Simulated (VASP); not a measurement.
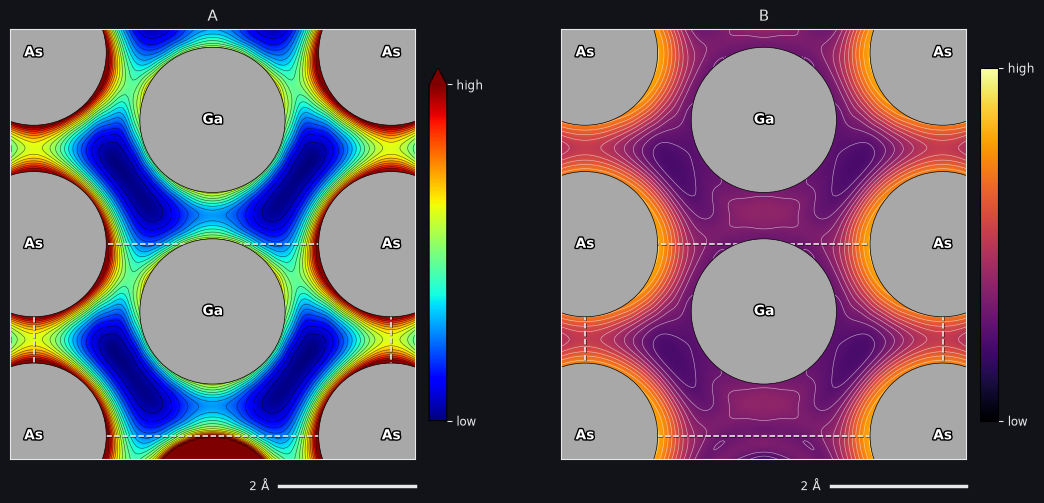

GaAs: 2 fields on the (100) plane of the conventional cell, with unlabelled colour scales. Grey discs cover the atomic cores.

Space group Pmm2; a cell that goes back to a database of computed crystals (as listed there, or changed since), not necessarily the ambient phase.

Method: VASP, Kohn-Sham DFT of a periodic cell, PBE, VASP PAW PBE potentials, recommended.

Q: The panels show electron localisation function and valence pseudo-density in some order. Assign them.

A: Panel A: valence pseudo-density. Panel B: electron localisation function. From the grid: Ga–As (2.82 Å): ρ is about 0.25 e/Å³ halfway; the ELF is about 0.50 at the midpoint and 0.30 at its lowest between the atoms. Ga–Ga (2.82 Å): ρ is about 0.2 e/Å³ halfway; the ELF is about 0.40 at the midpoint (no localised pair shows between them).

Run time: the PBE single point behind this (2 atoms in its input) took 18 s of wall time on one MPI rank of Intel Xeon 6975P-C (Granite Rapids). The command was `mpirun -np 1 vasp_std > vasp.out`. The host was shared, so the time is rough.
